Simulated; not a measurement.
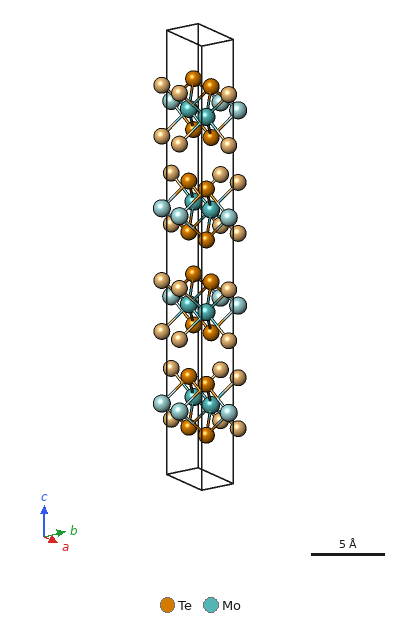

The structure as given in the input (ball-and-stick view of the 2 × 1 repeat of the cell, with the vacuum cut short, seen slightly off an axis; neighbours outside the cell are drawn fainter). An atom can appear more than once, as a periodic image. Near neighbours in the periodic cell (some may lie outside the picture): Te has 3 Mo at 2.66 Å; Mo has 6 Te at 2.66 Å.

## Run report: MoTe2, geometry relaxation (part 1 of 3)

- system: MoTe2 (P-3m1, 12 atoms in the cell)
- method: DFT LDA, scalar-relativistic, plane waves, PAW, no spin polarisation

The structure derives from a Materials Project entry. It belongs to a series of runs on one base structure; here: volume × 0.94, shape and atoms relaxed.

## Log
```
Engine: dft, x86_64-unknown-linux-gnu
Pseudopotentials: kind: paw
Pseudopotential: Te, paw, valence charge 16, recommended cutoff 420 eV (normal), Te.paw
Pseudopotential: Mo, paw, valence charge 14, recommended cutoff 420 eV (normal), Mo.paw
Functional definition: SPW92
  exchange = slater_x
  correlation = pw_c
Crystal: 12 atoms, lattice volume = 362.798 Å³
Basis set: ecut = 420 eV, 7055 PW (Γ)
Bands: 111, of which v1, the nominal top of the filled ones, is band 92 counted from 1 (91 counted from 0)
Symmetry: 12 space group operations
Space group: P-3m1 (ITA 164), of the structure as read, at distance tolerance 7.1e-5 Å
k-points: 19 of 144
Non-local potential: Te, projectors of the file, l = 0: 2, l = 1: 2, l = 2: 2, l = 3: 2
Non-local potential: Mo, projectors of the file, l = 0: 3, l = 1: 2, l = 2: 2, l = 3: 1
PAW form: soft (Blöchl's): semilocal exchange-correlation on the pseudo side does not see the compensation charge
PAW frozen core: Te, regenerated for the run's functional, and the local potential with it (the file was generated under x = pbe(κ = 0.804, μ = 0.2195149727645171), c = pbe(β = 0.06672455060314922))
PAW frozen core: Mo, regenerated for the run's functional, and the local potential with it (the file was generated under x = pbe(κ = 0.804, μ = 0.2195149727645171), c = pbe(β = 0.06672455060314922))
PAW one-centre angular grid: Te, 590 points (default); XC on 64 Gauss nodes
PAW one-centre angular grid: Mo, 590 points (default); XC on 64 Gauss nodes
Initial density: superposition of atomic densities (neutral atoms: chi_scale 0, normalization atom), corrected by the library's trained network
Initial wavefunctions: pseudopotential atomic-orbital guess
Functional: x = slater, c = lda
SCF iter   1: F=—  HF=-73992.281822 eV  |F-HF|=—  |Δ(HF+E_count)|=         —  Δρ=6.75e-3  dr2=1.82e-1  ethr=1.77e-3  ⟨swp⟩=7.9  Hψ=8443  notcnv=0  defer=4
preconditioner: auto → Resta (q_TF=auto, 2.436 Å⁻¹)  ε∞=5.7  [insulator: Δε(μ)=0.744 eV  Ē_g=7.608 eV  σ=0.020 eV  W_gap=1.00  n_scr=104 (ndim 8)  ℏωp=16.5 eV  f_vac=0.236  D(μ)=0.00/eV (n_scr^D=0)  ε∞_Penn≈5.7  vacuum switching on, ρ_ref=4.2e-3 e/Å³]
SCF iter   2: F=—  HF=-73992.259493 eV  |F-HF|=—  |Δ(HF+E_count)|=   2.23e-2  Δρ=3.56e-3  dr2=5.13e-2  ethr=9.87e-5  ⟨swp⟩=2.3  Hψ=3234  notcnv=0  defer=209
SCF iter   3: F=—  HF=-73992.256181 eV  |F-HF|=—  |Δ(HF+E_count)|=   3.31e-3  Δρ=2.00e-3  dr2=1.46e-2  ethr=2.79e-5  ⟨swp⟩=2.7  Hψ=2551  notcnv=0  defer=209
SCF iter   4: F=—  HF=-73992.255303 eV  |F-HF|=—  |Δ(HF+E_count)|=   8.78e-4  Δρ=4.68e-4  dr2=2.28e-3  ethr=7.91e-6  ⟨swp⟩=2.1  Hψ=2647  notcnv=0  defer=209
SCF iter   5: F=—  HF=-73992.255117 eV  |F-HF|=—  |Δ(HF+E_count)|=   1.86e-4  Δρ=1.87e-4  dr2=2.86e-4  ethr=1.24e-6  ⟨swp⟩=2.6  Hψ=2510  notcnv=0  defer=209
SCF iter   6: F=—  HF=-73992.255101 eV  |F-HF|=—  |Δ(HF+E_count)|=   1.58e-5  Δρ=8.57e-5  dr2=6.35e-5  ethr=1.56e-7  ⟨swp⟩=2.6  Hψ=2541  notcnv=0  defer=209
SCF iter   7: F=—  HF=-73992.254951 eV  |F-HF|=—  |Δ(HF+E_count)|=   1.50e-4  Δρ=4.19e-5  dr2=2.13e-5  ethr=3.45e-8  ⟨swp⟩=2.1  Hψ=2626  notcnv=0  defer=209
SCF iter   8: F=—  HF=-73992.254951 eV  |F-HF|=—  |Δ(HF+E_count)|=   3.89e-7  Δρ=1.61e-5  dr2=4.08e-6  ethr=1.16e-8  ⟨swp⟩=2.0  Hψ=2391  notcnv=0  defer=209
SCF iter   9: F=—  HF=-73992.254951 eV  |F-HF|=—  |Δ(HF+E_count)|=   2.89e-7  Δρ=8.78e-6  dr2=2.66e-6  ethr=2.22e-9  ⟨swp⟩=2.0  Hψ=2514  notcnv=0  defer=209
SCF iter  10: F=—  HF=-73992.254951 eV  |F-HF|=—  |Δ(HF+E_count)|=   7.83e-8  Δρ=3.64e-6  dr2=1.51e-7  ethr=1.45e-9  ⟨swp⟩=2.0  Hψ=2400  notcnv=0  defer=209
iter 11 did not close the SCF: its close was put off until two iterations running show no level that it waits for move by more than its bar (scf_convergence_deferred on its scf_iter line)
SCF iter  11: F=-73992.254951 eV  HF=-73992.254951 eV  |F-HF|=1.27e-8  |Δ(HF+E_count)|=   3.56e-8  Δρ=1.54e-6  dr2=3.30e-8  ethr=5.43e-11  ⟨swp⟩=18.7  Hψ=15938  notcnv=0
iter 12 did not close the SCF: its close was put off until two iterations running show no level that it waits for move by more than its bar (scf_convergence_deferred on its scf_iter line)
SCF iter  12: F=-73992.254951 eV  HF=-73992.254951 eV  |F-HF|=8.59e-10  |Δ(HF+E_count)|=   7.12e-9  Δρ=4.50e-7  dr2=1.76e-9  ethr=1.79e-11  ⟨swp⟩=7.0  Hψ=11944  notcnv=0
SCF iter  13: F=-73992.254951 eV  HF=-73992.254951 eV  |F-HF|=1.46e-10  |Δ(HF+E_count)|=  2.33e-10  Δρ=1.29e-7  dr2=1.68e-10  ethr=1.00e-12  ⟨swp⟩=6.0  Hψ=10881  notcnv=0
SCF 1 converged in 13 iterations: F = -73992.254951 eV  dr2 = 1.68e-10
  greatest PAW one-centre occupation: 0.999 electrons in one spin orbital (limit 2), on the Te atom at site 6 (counted from 0), in its partial waves of l = 2
relax step   1: F+E_penalty+E_count = -73992.25495134 eV  Δ(F+E_penalty+E_count) = +0.000e0 eV  max|allowed force component| = 5.032e-1 eV/Å  Δτ_max = 0.0000 Å  P = +2.876 GPa  Ω = 362.798 Å³  fix = [volume]  reactions: volume +2.876 GPa  (13 SCF iters, accepted)
Basis set: ecut = 420 eV, 7059 PW (Γ)
Initial density: handed on by an earlier stage of this run
Initial wavefunctions: those handed on with the density
iter 1 solved again at ethr=3.55e-4 eV; its pass at ethr=3.10e-3 eV (dr2=6.53e-1 eV) is discarded
SCF iter   1: F=—  HF=-73992.076149 eV  |F-HF|=—  |Δ(HF+E_count)|=         —  Δρ=9.79e-3  dr2=6.49e-1  ethr=3.55e-4  ⟨swp⟩=2.6  Hψ=10185  notcnv=0
preconditioner: auto → Resta (q_TF=auto, 2.436 Å⁻¹)  ε∞=6.1  [insulator: Δε(μ)=0.535 eV  Ē_g=7.305 eV  σ=0.020 eV  W_gap=1.00  n_scr=104 (ndim 8)  ℏωp=16.5 eV  f_vac=0.222  D(μ)=0.00/eV (n_scr^D=0)  ε∞_Penn≈6.1  vacuum switching on, ρ_ref=3.9e-3 e/Å³]
SCF iter   2: F=—  HF=-73992.007902 eV  |F-HF|=—  |Δ(HF+E_count)|=   6.82e-2  Δρ=5.54e-3  dr2=2.38e-1  ethr=3.53e-4  ⟨swp⟩=3.2  Hψ=3247  notcnv=0  defer=1
SCF iter   3: F=—  HF=-73991.981578 eV  |F-HF|=—  |Δ(HF+E_count)|=   2.63e-2  Δρ=2.81e-3  dr2=2.36e-2  ethr=1.29e-4  ⟨swp⟩=2.5  Hψ=2841  notcnv=0  defer=59
SCF iter   4: F=—  HF=-73991.975689 eV  |F-HF|=—  |Δ(HF+E_count)|=   5.89e-3  Δρ=5.81e-4  dr2=2.27e-3  ethr=1.28e-5  ⟨swp⟩=2.4  Hψ=3105  notcnv=0  defer=74
SCF iter   5: F=—  HF=-73991.975506 eV  |F-HF|=—  |Δ(HF+E_count)|=   1.83e-4  Δρ=2.81e-4  dr2=2.54e-3  ethr=1.23e-6  ⟨swp⟩=2.0  Hψ=2619  notcnv=0  defer=74
SCF iter   6: F=—  HF=-73991.975364 eV  |F-HF|=—  |Δ(HF+E_count)|=   1.43e-4  Δρ=1.08e-4  dr2=1.99e-4  ethr=1.23e-6  ⟨swp⟩=1.7  Hψ=2240  notcnv=0  defer=74
SCF iter   7: F=—  HF=-73991.975222 eV  |F-HF|=—  |Δ(HF+E_count)|=   1.41e-4  Δρ=8.25e-5  dr2=1.32e-4  ethr=1.08e-7  ⟨swp⟩=2.1  Hψ=2582  notcnv=0  defer=75
SCF iter   8: F=—  HF=-73991.975216 eV  |F-HF|=—  |Δ(HF+E_count)|=   6.02e-6  Δρ=2.61e-5  dr2=1.39e-5  ethr=7.17e-8  ⟨swp⟩=2.0  Hψ=2282  notcnv=0  defer=75
SCF iter   9: F=—  HF=-73991.975218 eV  |F-HF|=—  |Δ(HF+E_count)|=   1.66e-6  Δρ=2.58e-5  dr2=1.06e-5  ethr=7.58e-9  ⟨swp⟩=2.0  Hψ=2529  notcnv=0  defer=75
iter 10 did not close the SCF: its close was put off until two iterations running show no level that it waits for move by more than its bar (scf_convergence_deferred on its scf_iter line)
SCF iter  10: F=-73991.975217 eV  HF=-73991.975217 eV  |F-HF|=4.19e-8  |Δ(HF+E_count)|=   6.38e-7  Δρ=5.76e-6  dr2=3.45e-7  ethr=6.52e-10  ⟨swp⟩=15.3  Hψ=18319  notcnv=0
iter 11 did not close the SCF: its close was put off until two iterations running show no level that it waits for move by more than its bar (scf_convergence_deferred on its scf_iter line)
SCF iter  11: F=-73991.975217 eV  HF=-73991.975217 eV  |F-HF|=1.27e-8  |Δ(HF+E_count)|=   8.41e-8  Δρ=2.10e-6  dr2=2.80e-8  ethr=1.88e-10  ⟨swp⟩=8.4  Hψ=12712  notcnv=0
SCF iter  12: F=-73991.975217 eV  HF=-73991.975217 eV  |F-HF|=5.82e-11  |Δ(HF+E_count)|=   1.67e-8  Δρ=5.29e-7  dr2=1.77e-9  ethr=1.52e-11  ⟨swp⟩=6.9  Hψ=11812  notcnv=0
SCF 2 converged in 12 iterations: F = -73991.975217 eV  dr2 = 1.77e-9
[... from here on the iterations of each SCF are left out, up to the last one ...]
relax step   2: F+E_penalty+E_count = -73991.97521744 eV  Δ(F+E_penalty+E_count) = +2.797e-1 eV  max|allowed force component| = 1.148e0 eV/Å  Δτ_max = 0.1931 Å  P = -2.998 GPa  Ω = 362.798 Å³  energy of the carried Pulay correction = +4.570e-17 eV  fix = [volume]  (12 SCF iters, dr2 threshold 1.20e-6 eV, rejected (line search))
Basis set: ecut = 420 eV, 7023 PW (Γ)
preconditioner: auto → Resta (q_TF=auto, 2.436 Å⁻¹)  ε∞=5.9  [insulator: Δε(μ)=0.655 eV  Ē_g=7.446 eV  σ=0.020 eV  W_gap=1.00  n_scr=104 (ndim 8)  ℏωp=16.5 eV  f_vac=0.229  D(μ)=0.00/eV (n_scr^D=0)  ε∞_Penn≈5.9  vacuum switching on, ρ_ref=4.0e-3 e/Å³]
SCF 3 converged in 13 iterations: F = -73992.333285 eV  dr2 = 1.32e-10
relax step   3: F+E_penalty+E_count = -73992.33328452 eV  Δ(F+E_penalty+E_count) = -7.833e-2 eV  max|allowed force component| = 5.555e-2 eV/Å  Δτ_max = 0.0938 Å  P = +0.709 GPa  Ω = 362.798 Å³  energy of the carried Pulay correction = +4.570e-17 eV  fix = [volume]  reactions: volume +0.709 GPa  (13 SCF iters, accepted)
Basis set: ecut = 420 eV, 7035 PW (Γ)
preconditioner: auto → Resta (q_TF=auto, 2.436 Å⁻¹)  ε∞=5.9  [insulator: Δε(μ)=0.706 eV  Ē_g=7.460 eV  σ=0.020 eV  W_gap=1.00  n_scr=104 (ndim 8)  ℏωp=16.5 eV  f_vac=0.223  D(μ)=0.00/eV (n_scr^D=0)  ε∞_Penn≈5.9  vacuum switching on, ρ_ref=4.0e-3 e/Å³]
SCF 4 converged in 13 iterations: F = -73992.344894 eV  dr2 = 3.63e-10
relax step   4: F+E_penalty+E_count = -73992.34489436 eV  Δ(F+E_penalty+E_count) = -1.161e-2 eV  max|allowed force component| = 2.808e-2 eV/Å  Δτ_max = 0.0984 Å  P = +0.508 GPa  Ω = 362.798 Å³  fix = [volume]  reactions: volume +0.508 GPa  (13 SCF iters, dr2 threshold 1.93e-7 eV, accepted)
preconditioner: auto → Resta (q_TF=auto, 2.436 Å⁻¹)  ε∞=5.9  [insulator: Δε(μ)=0.742 eV  Ē_g=7.442 eV  σ=0.020 eV  W_gap=1.00  n_scr=104 (ndim 8)  ℏωp=16.5 eV  f_vac=0.215  D(μ)=0.00/eV (n_scr^D=0)  ε∞_Penn≈5.9  vacuum switching on, ρ_ref=4.0e-3 e/Å³]
SCF 5 converged in 13 iterations: F = -73992.348582 eV  dr2 = 3.11e-9
relax step   5: F+E_penalty+E_count = -73992.34858239 eV  Δ(F+E_penalty+E_count) = -3.688e-3 eV  max|allowed force component| = 6.829e-2 eV/Å  Δτ_max = 0.1469 Å  P = +0.150 GPa  Ω = 362.798 Å³  energy of the carried Pulay correction = +6.856e-17 eV  fix = [volume]  reactions: volume +0.150 GPa  (13 SCF iters, dr2 threshold 5.61e-8 eV, accepted)
preconditioner: auto → Resta (q_TF=auto, 2.436 Å⁻¹)  ε∞=6.0  [insulator: Δε(μ)=0.777 eV  Ē_g=7.422 eV  σ=0.020 eV  W_gap=1.00  n_scr=104 (ndim 8)  ℏωp=16.5 eV  f_vac=0.213  D(μ)=0.00/eV (n_scr^D=0)  ε∞_Penn≈6.0  vacuum switching on, ρ_ref=4.0e-3 e/Å³]
SCF 6 converged in 9 iterations: F = -73992.355644 eV  dr2 = 7.71e-8
relax step   6: F+E_penalty+E_count = -73992.35564424 eV  Δ(F+E_penalty+E_count) = -7.062e-3 eV  max|allowed force component| = 1.475e-2 eV/Å  Δτ_max = 0.0456 Å  P = +0.008 GPa  Ω = 362.798 Å³  energy of the carried Pulay correction = +2.285e-17 eV  fix = [volume]  reactions: volume +0.008 GPa  (9 SCF iters, dr2 threshold 2.91e-7 eV, accepted)
preconditioner: auto → Resta (q_TF=auto, 2.436 Å⁻¹)  ε∞=6.0  [insulator: Δε(μ)=0.785 eV  Ē_g=7.420 eV  σ=0.020 eV  W_gap=1.00  n_scr=104 (ndim 8)  ℏωp=16.5 eV  f_vac=0.213  D(μ)=0.00/eV (n_scr^D=0)  ε∞_Penn≈6.0  vacuum switching on, ρ_ref=4.0e-3 e/Å³]
SCF 7 converged in 8 iterations: F = -73992.355820 eV  dr2 = 5.75e-9
relax step   7: F+E_penalty+E_count = -73992.35582012 eV  Δ(F+E_penalty+E_count) = -1.759e-4 eV  max|allowed force component| = 8.691e-3 eV/Å  Δτ_max = 0.0080 Å  P = -0.018 GPa  Ω = 362.798 Å³  energy of the carried Pulay correction = -1.143e-17 eV  fix = [volume]  reactions: volume -0.018 GPa  (8 SCF iters, dr2 threshold 1.36e-8 eV, accepted)
Initial wavefunctions: pseudopotential atomic-orbital guess (no wavefunctions were taken with the density)
iter 1 solved again at ethr=1.10e-7 eV; its pass at ethr=3.10e-3 eV (dr2=2.02e-4 eV) is discarded
SCF iter   1: F=—  HF=-73992.355159 eV  |F-HF|=—  |Δ(HF+E_count)|=         —  Δρ=1.59e-4  dr2=2.28e-6  ethr=1.10e-7  ⟨swp⟩=5.5  Hψ=16373  notcnv=0
preconditioner: auto → Resta (q_TF=auto, 2.436 Å⁻¹)  ε∞=6.0  [insulator: Δε(μ)=0.786 eV  Ē_g=7.421 eV  σ=0.020 eV  W_gap=1.00  n_scr=104 (ndim 8)  ℏωp=16.5 eV  f_vac=0.212  D(μ)=0.00/eV (n_scr^D=0)  ε∞_Penn≈6.0  vacuum switching on, ρ_ref=4.0e-3 e/Å³]
SCF iter   2: F=—  HF=-73992.355696 eV  |F-HF|=—  |Δ(HF+E_count)|=   5.37e-4  Δρ=8.05e-5  dr2=5.72e-7  ethr=1.24e-9  ⟨swp⟩=2.7  Hψ=3152  notcnv=0
SCF iter   3: F=—  HF=-73992.355914 eV  |F-HF|=—  |Δ(HF+E_count)|=   2.18e-4  Δρ=4.69e-6  dr2=1.76e-7  ethr=3.11e-10  ⟨swp⟩=3.1  Hψ=3006  notcnv=0
SCF iter   4: F=—  HF=-73992.355915 eV  |F-HF|=—  |Δ(HF+E_count)|=   6.95e-7  Δρ=1.02e-6  dr2=6.46e-9  ethr=9.56e-11  ⟨swp⟩=2.0  Hψ=2494  notcnv=0
SCF iter   5: F=—  HF=-73992.355915 eV  |F-HF|=—  |Δ(HF+E_count)|=   3.00e-8  Δρ=2.88e-7  dr2=2.66e-9  ethr=3.51e-12  ⟨swp⟩=2.3  Hψ=2764  notcnv=0
SCF iter   6: F=-73992.355915 eV  HF=-73992.355915 eV  |F-HF|=9.02e-10  |Δ(HF+E_count)|=  5.53e-10  Δρ=1.62e-7  dr2=4.67e-10  ethr=1.00e-12  ⟨swp⟩=7.2  Hψ=11304  notcnv=0
SCF 8 converged in 6 iterations: F = -73992.355915 eV  dr2 = 4.67e-10
relax step   8: F+E_penalty+E_count = -73992.35591505 eV  Δ(F+E_penalty+E_count) = -9.493e-5 eV  max|allowed force component| = 8.684e-3 eV/Å  Δτ_max = 0.0000 Å  P = -0.019 GPa  Ω = 362.798 Å³  fix = [volume]  reactions: volume -0.019 GPa  stress off target by 3.69e-2 GPa on what of the cell is left free  SCF on the basis re-selected at this cell (its energy is not comparable with the rows above)  (6 SCF iters)
```

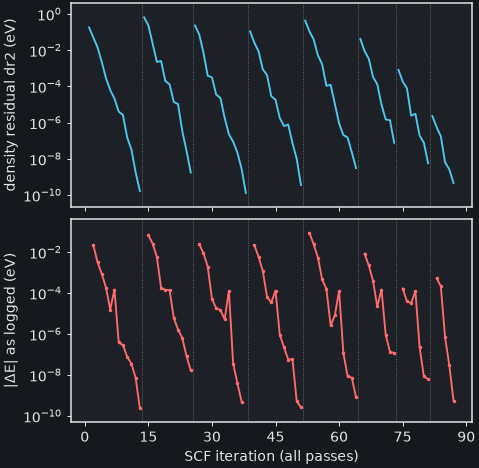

Convergence of the self-consistent field: density residual dr2 and size of the energy change against the SCF iteration. The dotted lines part the SCF passes of the relaxation: geometry steps, rejected trials and re-solves on a re-selected basis. The 8 passes take 6 to 13 iterations each, 87 in all.

The LDA fixed-volume relaxation behind this (12 atoms in its input) needed 2.6 min on 2 threads of Intel Xeon 6975P-C (Granite Rapids), with a peak memory of 1.1 GiB. The command was `dft run input.yaml --threads 2 --pin off --max-ram 5120MiB --backend cpu --events-out ev --progress --plain --runs-dir out`. The host was shared, so the time is rough. The program was a development build.
